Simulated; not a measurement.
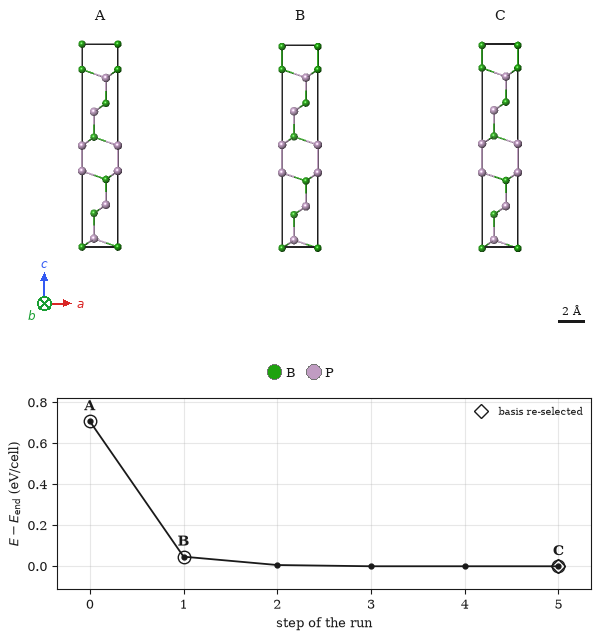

Frames of a relaxation of an interface cell of composition BP, marked on the history of the run. A ball-and-stick model of the cell of the calculation, seen along the b axis.

Case: antiphase boundary on (1 1 1), species swapped.

The calculation used an electronic-structure code, DFT PBE, scalar-relativistic, plane waves, PAW.

Input
```yaml
crystal:
  lattice:
    - [3.2161364976, 0.0, 0.0]
    - [-1.6080682488, 2.785255909, 0.0]
    - [0.0, 0.0, 15.7557867245]
  atoms:
    - { symbol: B, position: [0.0, 0.0, 0.0] }
    - { symbol: P, position: [0.6666666667, 0.3333333333, 0.2083333333] }
    - { symbol: P, position: [0.3333333333, 0.6666666667, 0.0416666667] }
    - { symbol: B, position: [0.3333333333, 0.6666666667, 0.1666666667] }
    - { symbol: B, position: [0.6666666667, 0.3333333333, 0.3333333333] }
    - { symbol: P, position: [0.0, 0.0, 0.375] }
    - { symbol: P, position: [1.0, 1.0, 0.5] }
    - { symbol: B, position: [0.6666666667, 0.3333333333, 0.7083333333] }
    - { symbol: B, position: [0.3333333333, 0.6666666667, 0.5416666667] }
    - { symbol: P, position: [0.3333333333, 0.6666666667, 0.6666666667] }
    - { symbol: P, position: [0.6666666667, 0.3333333333, 0.8333333333] }
    - { symbol: B, position: [0.0, 0.0, 0.875] }
basis:
  ecutwfc: 420
kpoints:
  mp_grid: { grid: [12, 12, 2] }
hamiltonian:
  xc: pbe
scf:
  occupations: { method: gaussian, width: 0.05 }
output:
  forces: true
  stress: true
  eigenvalues: true
  populations: true
  write_density: true
  write_potential: true
  elf: true
  volumetric_format: npy
relax:
  adjacent_minimum: "off"
  f_tol: 0.02
  max_steps: 45
  cell: { fix: [a, b, alpha, beta, gamma], stress_tol: 0.1 }
```

Run as
```bash
dft run input.yaml --threads 2 --pin off --max-ram 5120MiB --backend cpu --events-out ev --progress --plain --runs-dir out
```

> Describe the path.

Over 4 accepted moves (5 points after the start) the energy falls by 0.708 eV per cell of the calculation. Largest force component: 4.8 eV/Å at the start, 0.0048 eV/Å at the end. The pressure goes from 1.90 to 0.23 GPa. At 1 point the geometry stayed and the basis and grid were re-selected for the new cell (energy shift of 0.1 meV per cell of the calculation at most each time). The largest moves relative to the cell, 0.13 Å, are those of P6 and P7. P7 goes along +c. By element the largest moves are P 0.13 Å, B 0.11 Å. Cell: a = b unchanged at 3.216 Å, c 15.756 → 15.766 Å (+0.1 %). Volume +0.1 %. Near-neighbour distances that change, for instance: P6–P7 1.969 → 2.232 Å, B1–B12 1.969 → 1.754 Å, B9–P10 1.969 → 1.990 Å, B5–P6 1.969 → 1.956 Å. Energy changes below include the shifts from bases selected anew. From step 0 to 1: P atoms move most (0.11 Å), volume −0.6 %, energy −0.661 eV per cell of the calculation. From step 1 to 5: P atoms move most (0.03 Å), volume +0.7 %, energy −46.9 meV per cell of the calculation.

| step | E − E(0), meV/atom | largest force component, eV/Å | pressure, GPa | volume, Å³/atom | note |
| --- | --- | --- | --- | --- | --- |
| 0 | 0.00 | 4.7565 | 1.90 | 11.761 |  |
| 1 | -55.08 | 0.8804 | 1.41 | 11.686 |  |
| 2 | -58.48 | 0.3126 | 0.66 | 11.737 |  |
| 3 | -58.98 | 0.0118 | 0.31 | 11.762 |  |
| 4 | -58.98 | 0.0048 | 0.22 | 11.769 |  |
| 5 | -58.99 | 0.0048 | 0.23 | 11.769 | same geometry, new basis |

Time and hardware: a run of the PBE cell relaxation behind this (12 atoms in its input) needed 1.7 min of wall time on 2 threads of Arm Neoverse N1, with a peak memory of 0.5 GiB. The host was shared, and the program was a development build.
